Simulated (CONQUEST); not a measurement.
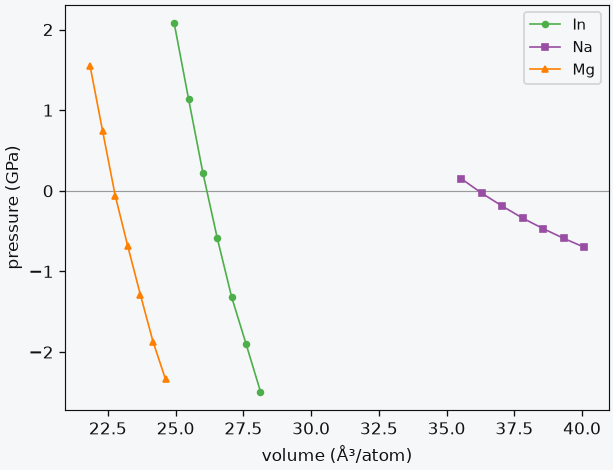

Method: DFT in numerical atomic orbitals with pseudopotentials, no spin polarisation; energies at scaled volumes of the given cell, shape and fractions fixed, counted from the fit's minimum, third-order Birch-Murnaghan fit (CONQUEST 1.3). Level: PBEsol.

```
       setting                 value
   occupations           Fermi–Dirac
smearing width               0.05 eV
    potentials  PseudoDojo NC PBEsol
```

Figure. Pressure against volume, with one curve for each element, for In, Mg and Na (all in space group P6_3/mmc (No. 194)).

Settings that differ: In: k mesh 8×5×5; Na: k mesh 7×5×4; Mg: k mesh 8×5×5.

The fitted equilibrium volumes, smallest first, are Mg 22.755, In 26.137, Na 36.156 Å³/atom. The fitted bulk moduli, smallest first, are Na 8.3, Mg 34.9, In 40.6 GPa. For In, the pressure falls from 2.08 GPa at volume 24.95 Å³/atom to −2.49 GPa at 28.13 Å³/atom, and changes sign near 26.15 Å³/atom. For Na, the pressure falls from 0.15 GPa at volume 35.54 Å³/atom to −0.70 GPa at 40.08 Å³/atom, and changes sign near 36.18 Å³/atom. For Mg, the pressure falls from 1.55 GPa at volume 21.84 Å³/atom to −2.34 GPa at 24.63 Å³/atom, and changes sign near 22.74 Å³/atom.

Caveats: the atomic fractions, and in a volume scan the shape, are frozen while scaling, which makes layered, chain and framework solids too stiff.

Run times: 3 timed runs behind this (PBEsol equation of state) needed 6.1 to 8.7 min of wall time each, on one thread of various AMD EPYC and Intel Xeon processors. The hosts were shared with other jobs, which can slow a run.
